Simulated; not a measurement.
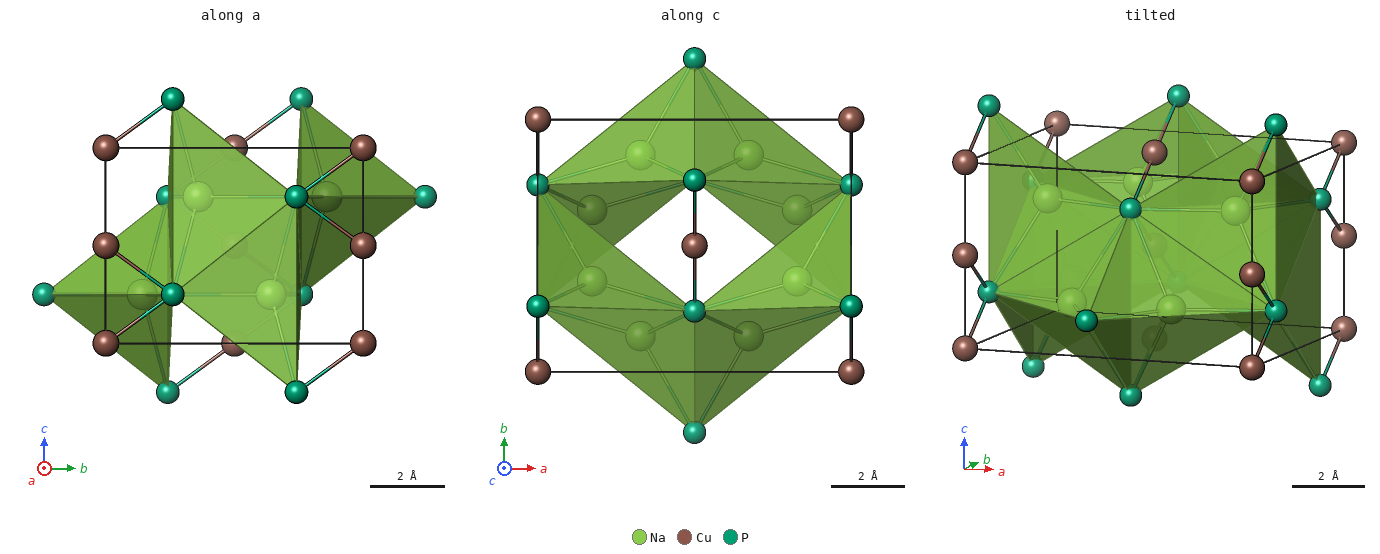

The figure gives a polyhedral picture of the atoms, viewed along the a axis, along the c axis and slightly off an axis. The box is the conventional unit cell; atoms on or close to its faces, edges and corners are drawn wherever they repeat. A few atoms beyond the faces are included.

The composition is Na2CuP.

Question: What is the coordination of Cu?

Answer: Each Cu has two P in a linear arrangement at about 2.2 Å. Some metal-metal contacts may not be counted.

Question: Does the bonding give isolated units, chains, sheets or a framework?

Answer: With all bonds counted the structure is a three-dimensional framework. Leaving out the bonds to Na, what remains is CuP chains along [001].

The model was built from a structure as deposited in the Crystallography Open Database. Earlier steps of the study may have refined or changed the cell and positions. It was the input of a calculation with the program.

Timing: the PBE single point behind this (8 atoms in its input) took 2.8 s (wall time) on 4 threads of Arm Neoverse V1. The command was `dft run input.yaml --threads 4 --pin off --max-ram 5120MiB --backend cpu --events-out ev --progress --plain --runs-dir out`. The host was shared, and the program was a development build.
